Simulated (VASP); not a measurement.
# Energy of CdTe along an even scaling of the cell

System: CdTe (F-43m, 2 atoms in the cell).
Method: Kohn-Sham DFT of a periodic cell, PBE, VASP PAW PBE potentials, recommended, no spin polarisation (VASP 6.6.1).

The 7 runs differ only in the geometry, by an even scaling of the cell at fixed fractional positions. The structure derives from an entry of the Crystallography Open Database.

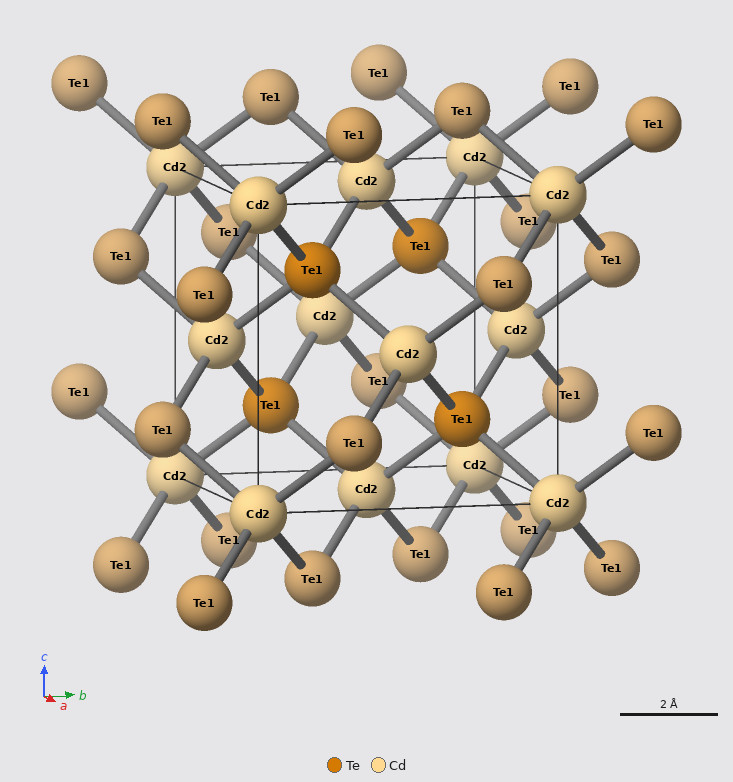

Figure 1. The structure of run 4 (ball-and-stick view of the cell 4 times as large as that of the calculation, set on its symmetry axes, seen slightly off an axis; neighbours outside the cell are drawn fainter; atoms are numbered from 1 in the order of the input).

### INCAR of run 4
```
SYSTEM = CdTe
PREC     = Accurate       ! precision mode
ENCUT    = 520            ! plane-wave cutoff, eV
EDIFF    = 1E-7           ! SCF threshold, eV
ISMEAR   = -1             ! smearing method
SIGMA    = 0.05           ! smearing width, eV
LREAL    = .FALSE.        ! projectors in reciprocal space
LASPH    = .TRUE.         ! aspherical terms in the spheres
NELM     = 60             ! most SCF steps
ALGO     = Normal         ! electronic algorithm
ISIF     = 2              ! what is computed and relaxed
LWAVE    = .FALSE.        ! write WAVECAR
LCHARG   = .FALSE.        ! write CHGCAR
GGA      = PE             ! functional
NBANDS   = 16             ! bands
```

### KPOINTS of run 4
```
regular mesh
0
G
  7 7 7
  0 0 0
```

### POSCAR of run 4
```
CdTe
1.0
    0.0000000000      3.2050000000      3.2050000000
    3.2050000000      0.0000000000      3.2050000000
    3.2050000000      3.2050000000      0.0000000000
Te Cd
1 1
Direct
    0.7500000000      0.7500000000      0.7500000000
    0.0000000000      0.0000000000      0.0000000000
```

Command:
```bash
cat potpaw_PBE.64/Te/POTCAR potpaw_PBE.64/Cd/POTCAR > POTCAR
mpirun -np 1 vasp_std > vasp.out
```

Run 6 has the same physical settings and fractional positions; its lattice vectors (Å) are:
```
   0.000000    3.247176    3.247176
   3.247176    0.000000    3.247176
   3.247176    3.247176    0.000000
```

### Results, with one run withheld

| run | volume per atom (Å³) | free energy per atom, from the lowest run given (meV) | pressure (GPa) | gap on the mesh (eV) |
| --- | --- | --- | --- | --- |
| 1 | 30.947 | 112.82 | 8.28 | 1.07 |
| 2 | 31.605 | 81.77 | 6.85 | 1.00 |
| 3 | 32.263 | 56.33 | 5.55 | 0.94 |
| 4 | 32.922 | 35.91 | 4.40 | 0.87 |
| 5 | 33.580 | 20.01 | 3.35 | 0.81 |
| 6 | 34.239 | ? | ? | ? |
| 7 | 34.897 | 0.00 | 1.57 | 0.69 |

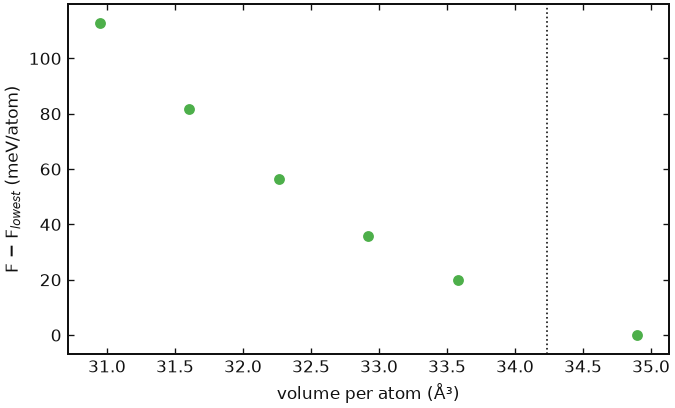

Figure 2. Free energy per atom of the runs given; the dotted line marks run 6.

Estimate the energy of run 6 from the others.

A cubic polynomial in V^(−2/3) (the Birch–Murnaghan form), fitted to the 6 runs given, misses them by at most 0.01 meV per atom. With x = V^(−2/3) − 0.09787 Å⁻², it reads F = 43.433 + 15132 x + 1.1691e+06 x² + 4.7652e+06 x³ (meV per atom). At run 6 it gives 8.17 meV per atom, and the run itself gives 8.18. The slope of the fit gives a pressure −dF/dV of 2.42 GPa there, and the run prints 2.41 GPa. The fit has no minimum inside this range. The gap on the mesh goes, without turning, from 1.07 eV in run 1 to 0.69 eV in run 7; run 6 has 0.75 eV. These are gaps of this functional on this mesh, which can miss the band edges; they aren't the measured gap.

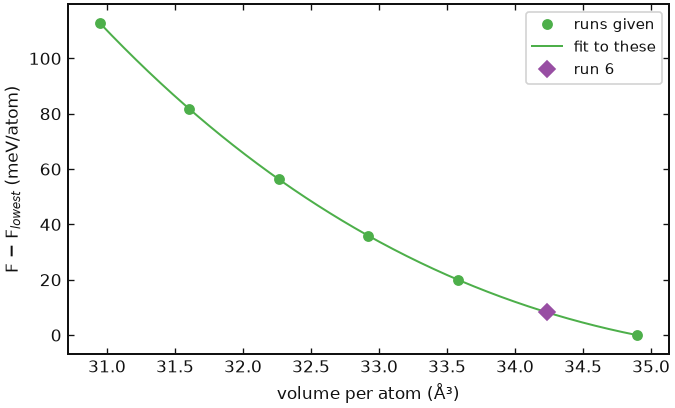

Figure 3. The fit and the withheld run.

### OSZICAR and lines of OUTCAR (run 6)
```
N       E                     dE             d eps       ncg     rms          rms(c)
DAV:   1     0.999199931711E+02    0.99920E+02   -0.84235E+03   648   0.980E+02
DAV:   2    -0.144506871688E+01   -0.10137E+03   -0.95801E+02   800   0.238E+02
DAV:   3    -0.497703719468E+01   -0.35320E+01   -0.35277E+01   776   0.456E+01
DAV:   4    -0.501051609319E+01   -0.33479E-01   -0.33478E-01  1000   0.387E+00
DAV:   5    -0.501059126645E+01   -0.75173E-04   -0.75173E-04   840   0.176E-01    0.555E+00
DAV:   6    -0.479485823945E+01    0.21573E+00   -0.37141E-01   760   0.729E+00    0.454E+00
DAV:   7    -0.477939692335E+01    0.15461E-01   -0.10758E-01   752   0.212E+00    0.173E+00
DAV:   8    -0.478030159682E+01   -0.90467E-03   -0.10741E-02   720   0.118E+00    0.470E-01
DAV:   9    -0.478062440185E+01   -0.32281E-03   -0.95707E-04   768   0.326E-01    0.108E-01
DAV:  10    -0.478068069387E+01   -0.56292E-04   -0.11188E-04   800   0.102E-01    0.555E-02
DAV:  11    -0.478071991260E+01   -0.39219E-04   -0.78146E-05   720   0.575E-02    0.368E-02
DAV:  12    -0.478071902484E+01    0.88776E-06   -0.30870E-06   784   0.146E-02    0.231E-02
DAV:  13    -0.478071875686E+01    0.26798E-06   -0.53041E-07   816   0.356E-03    0.142E-02
DAV:  14    -0.478071883048E+01   -0.73617E-07   -0.12544E-06   728   0.675E-03    0.674E-03
DAV:  15    -0.478071885184E+01   -0.21359E-07   -0.82677E-08   696   0.240E-03
   1 F= -.47807189E+01 E0= -.47807162E+01  d E =-.528199E-05
[... from OUTCAR:]
  free energy    TOTEN  =        -4.78071885 eV
  energy without entropy =       -4.78071357  energy(sigma->0) =       -4.78071621
 E-fermi :   2.7000     XC(G=0):  -8.5565     alpha+bet : -7.3828
  free  energy   TOTEN  =        -4.7807188518 eV
  energy  without entropy=       -4.7807135698  energy(sigma->0) =       -4.78071621
```

Wall-clock times with 2 atoms in the input: PBE single point, 14 s; PBE equation of state (6 runs), 25 to 31 s each. They ran on one MPI rank of Intel Xeon Platinum 8559C (Emerald Rapids). Each time covers all that its run computed. The hosts were shared with other jobs, which can slow a run.
